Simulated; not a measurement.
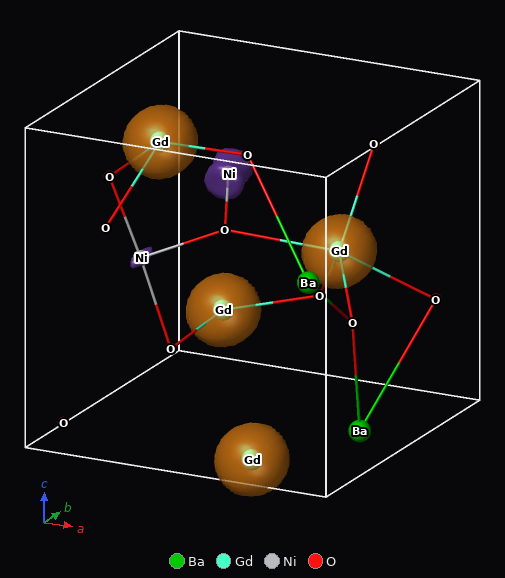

Figure 1: BaGd2NiO5 (amorphous cell). Isosurfaces of the spin density (up minus down) at +0.8 (orange) and −0.8 e/Å³ (purple), seen at an oblique angle. Sticks mark near contacts.

Not relaxed (largest force component 0.4 eV/Å); spin-polarised.

Level of theory: DFT PBEsol, scalar-relativistic, plane waves, PAW.

Core electrons are frozen (PAW), and the valence fields are smoothed inside the atomic spheres.

Question: Where is the spin, and how is it ordered?

Answer: The spin density sits on Gd: +6.7 μB (×4) in one cell of 18 atoms, with smaller moments on other sites: Ni (up to −1.07 μB) and O (up to −0.28 μB): parallel moments on the main sites in this solution. The cell of the calculation (18 atoms) carries 26.0 μB of net spin moment.

The PBEsol single point behind this (18 atoms in its input) took 45 s of wall time on 8 threads of Arm Neoverse V1, with a peak memory of 2.6 GiB. The host was shared, and the program was a development build.
